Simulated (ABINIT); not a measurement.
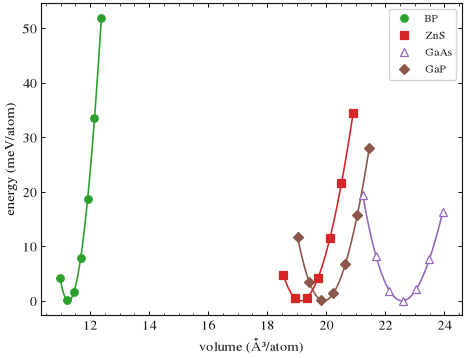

The picture above shows the energy against volume, with one curve for each compound, for BP, GaAs, GaP and ZnS (all in space group F-43m (No. 216)).

Computed with ABINIT 10.8.3: plane-wave DFT, no spin polarisation; energies at scaled volumes of the given cell, shape and fractions fixed, counted from the fit's minimum, third-order Birch-Murnaghan fit. Level: revPBE with D3(BJ).

- occupations: Fermi–Dirac
- smearing width: 0.05 eV
- potentials: JTH PAW PBE v2.0

Settings that differ: BP: wave cutoff 544 eV, k mesh 10×10×10; ZnS: wave cutoff 544 eV, k mesh 9×9×9; GaAs: wave cutoff 463 eV, k mesh 8×8×8; GaP: wave cutoff 544 eV, k mesh 8×8×8.

Tabulate the plotted points.

BP:
```
volume (Å³/atom)  energy (meV/atom)
           10.98               4.18
           11.21               0.14
           11.45               1.55
           11.68               7.85
           11.92              18.64
           12.15              33.48
           12.38              51.96
```

ZnS:
```
volume (Å³/atom)  energy (meV/atom)
           18.54               4.76
           18.94               0.51
           19.33               0.50
           19.73               4.25
           20.12              11.43
           20.52              21.57
           20.91              34.42
```

GaAs:
```
volume (Å³/atom)  energy (meV/atom)
           21.23              19.49
           21.69               8.21
           22.14               1.88
           22.59               0.00
           23.04               2.08
           23.49               7.58
           23.95              16.29
```

GaP:
```
volume (Å³/atom)  energy (meV/atom)
           19.03              11.78
           19.43               3.39
           19.84               0.10
           20.24               1.36
           20.65               6.70
           21.05              15.70
           21.45              27.94
```

Note: pressures at fixed basis lie under the slope of the energies; the cutoff is too low for a sound stress, which is left out (ZnS).

Timing: 4 timed runs behind this (revPBE+D3(BJ) equation of state; inputs of 2 atoms) needed 51 s to 3.1 min of wall time each, on one thread of various Arm Neoverse and Intel Xeon processors. Launch command: `abinit run.abi > log 2>&1`. The hosts were shared with other jobs.
